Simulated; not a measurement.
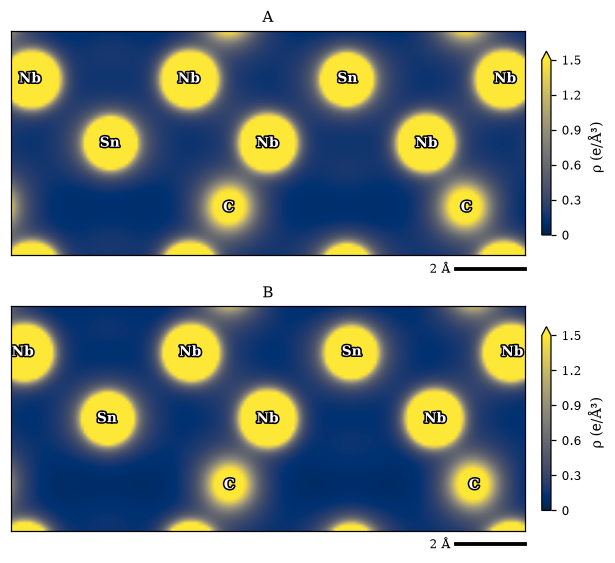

Nb2SnC. The valence electron density of two cells that differ in size, on the (110) plane of each (indices in the axes of the calculation cell), at one length scale and on one colour scale; one has 15.5 and the other 17.1 Å³ an atom.

Computed with DFT PBEsol, scalar-relativistic, plane waves, PAW.

Q: Which panel shows the smaller cell, and what does the compression change?

A: Panel A is the smaller cell, by 9 % in volume. From the larger cell to the smaller, Nb–Sn goes from 3.10 to 2.96 Å, and the density at its midpoint from 0.21 to 0.25 e/Å³; Nb–Nb goes from 2.95 to 2.94 Å; Nb–C goes from 2.23 to 2.19 Å, and the density at its midpoint from 0.57 to 0.62 e/Å³; the pressure goes from −13 to 0.0 GPa.

Of two timed runs behind this (inputs of 8 atoms), the shorter took 47 s of wall time and the longer 70 s, on 2 threads of Intel Xeon Platinum 8488C (Sapphire Rapids). The hosts were shared, and the program was a development build.
